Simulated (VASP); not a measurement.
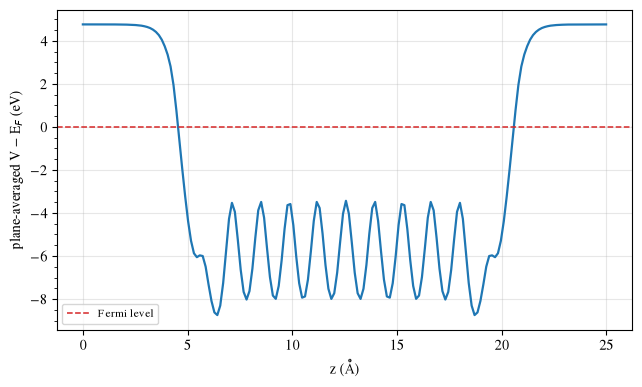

Si (slab). Plane average of the electrostatic potential energy of an electron across the slab.

Not relaxed (largest force 1.9 eV/Å).

The calculation used Kohn-Sham DFT of a periodic cell, PBEsol, VASP PAW PBE potentials, recommended in VASP.

Core electrons are frozen (PAW), and the valence fields are smoothed inside the atomic spheres.

The calculation's input:

```
SYSTEM = Si
  PREC = Accurate
  ENCUT = 520
  EDIFF = 1E-7
  ISMEAR = 0
  SIGMA = 0.05
  LREAL = .False.
  LASPH = .True.
  NELM = 100
  ALGO = Normal
  ISIF = 2
  LWAVE = .False.
  LCHARG = .True.
  LDIPOL = .True.
  IDIPOL = 3
  DIPOL = 0.5 0.5 0.500
  GGA = PS
  LVHAR = .True.
  LVACPOTAV = .True.
  KPAR = 8
```

Run with:

```sh
cat potpaw_PBE.64/Si/POTCAR > POTCAR
mpirun -np 8 vasp_std > vasp.out
```

How far above the Fermi level of the calculation is the vacuum level?

Answer. 4.8 eV.

How thick is the slab, and how wide the vacuum?

Answer. The outermost nuclei are 15.1 Å apart, in 14 atomic planes; the rest of the cell's height, 10.0 Å, is vacuum.

The VASP run behind this took 4 min on 8 MPI ranks of Intel Xeon Platinum 8488C (Sapphire Rapids). The host was shared with other jobs.
